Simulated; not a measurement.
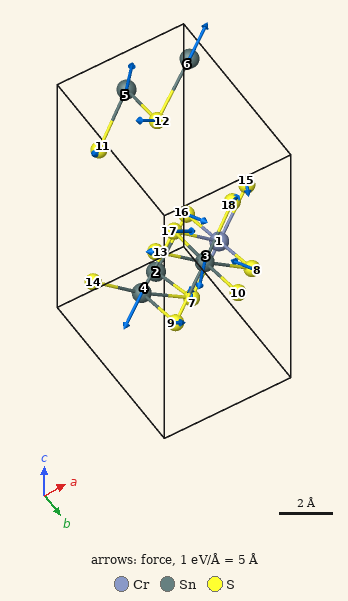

Starting geometry of a defect cell of composition CrSn$_{5}$S$_{12}$ (cell charge +1) (coarse preliminary run) with the computed forces as blue arrows. A ball-and-stick model of the cell of the calculation (origin shifted), seen from a free direction.

Case: Cr on a Sn site (a), charge +1, atoms relaxed at the host's cell.

All numbers below come from DFT PBE, scalar-relativistic, plane waves, PAW.

Input file:
```yaml
crystal:
  lattice:
    - [3.703124914, -6.4140004978, 0.0]
    - [-3.703124914, 0.0, 6.8276761428]
    - [-5.554687371, -3.2070002489, -6.8276761428]
  atoms:
    - { symbol: Cr, position: [0.6666666667, 0.6666666667, 0.6666666667], spin: 3.0 }
    - { symbol: Sn, position: [0.1666666667, 0.6666666667, 0.6666666667] }
    - { symbol: Sn, position: [0.8310041392, 0.3378518896, 0.3348689335] }
    - { symbol: Sn, position: [0.3332585796, 0.3369788321, 0.3319345011] }
    - { symbol: Sn, position: [0.5023291941, -0.0045185563, -0.0015356002] }
    - { symbol: Sn, position: [7.47538e-05, -0.0036454988, 0.0013988322] }
    - { symbol: S, position: [0.4300298722, 0.6881524809, 0.4904785249] }
    - { symbol: S, position: [0.906357883, 0.6889607617, 0.4923894528] }
    - { symbol: S, position: [0.5852602119, 0.3562658325, 0.1411893264] }
    - { symbol: S, position: [0.0803439549, 0.3552385936, 0.1402680287] }
    - { symbol: S, position: [0.2536998043, 0.0318552986, 0.8165393962] }
    - { symbol: S, position: [0.7463375542, -0.0053364252, 0.7919337787] }
    - { symbol: S, position: [0.7480731214, 0.9770675008, 0.1921440069] }
    - { symbol: S, position: [0.2529893784, 0.9780947397, 0.1930653046] }
    - { symbol: S, position: [0.9033034611, 0.6451808524, 0.8428548085] }
    - { symbol: S, position: [0.4269754504, 0.6443725716, 0.8409438805] }
    - { symbol: S, position: [0.5869957791, 0.3386697585, 0.5413995546] }
    - { symbol: S, position: [0.0796335291, 0.3014780347, 0.5167939371] }
  host:
    lattice:
      - [3.703124914, 0.0, 0.0]
      - [-1.851562457, 3.2070002489, 0.0]
      - [0.0, 0.0, 6.8276761428]
    atoms:
      - { symbol: Sn, position: [0.0, 0.0, 0.0] }
      - { symbol: S, position: [0.3333333333, 0.6666666667, 0.2164499887] }
      - { symbol: S, position: [0.6666666667, 0.3333333333, 0.7835500113] }
total_charge: 1
basis:
  ecutwfc: 420
  xc_grid: 2
kpoints:
  mp_grid: { grid: [1, 1, 1], shift: [0.0, 0.0, 0.0] }
hamiltonian:
  xc: pbe
scf:
  occupations: { method: gaussian, width: 0.01 }
output:
  forces: true
  stress: false
  eigenvalues: true
  populations: true
  charged_corrections:
    defect_position: [0.66666667, 0.66666667, 0.66666667]
    epsilon: [[16.679, 0.0, 0.0], [0.0, 16.679, 0.0], [0.0, 0.0, 3.6595]]
magnetization:
  spin_polarized: true
relax:
  adjacent_minimum: "off"
  f_tol: 0.025
  max_steps: 45
```

Command:
```bash
dft run input.yaml --threads 4 --pin off --max-ram 10240MiB --backend cpu --events-out ev --progress --plain --runs-dir out
```

Question: Is this structure relaxed? If not, where do the atoms go?

Answer: It isn't relaxed: the largest force vector, on Sn atoms, is 0.34 eV/Å. The final displacements follow the starting forces only in part (cosine between the two patterns 0.32). The largest moves, 0.23 Å, are those of S12 and S17. S17 goes along [3 1 2]. Largest moves by element: S 0.23 Å, Sn 0.22 Å. Cr stays in place. The cell stays as it was. Near-neighbour distances that change, for instance: Sn4–S17 2.711 → 3.143 Å, Sn4–S10 2.657 → 2.538 Å, Sn3–S18 2.640 → 2.699 Å, Cr1–S12 2.315 → 2.261 Å. Among the angles between lasting bonds that change: S10–Sn6–S15 174.3° → 162.4°, S11–Sn6–S13 177.5° → 169.4°, S14–Sn6–S15 96.4° → 103.8°. Over 12 accepted moves (15 points after the start) the energy falls by 0.166 eV per cell of the calculation. The largest force component goes from 0.29 to 0.022 eV/Å. The line search rejected the trial steps at points 1, 5, 7 of the run, counted from 0. The run took 110 s on 4 threads of Intel(R) Xeon(R) Processor @ 2.50GHz (Skylake/Cascade Lake), with other jobs on the host, peak memory 0.78 GiB.

Limits of the set-up: the periodic images lie only 7.4 Å apart, so the values are limited by the cell's size; the cell is charged, on a uniform background, and energies carry no finite-size correction.
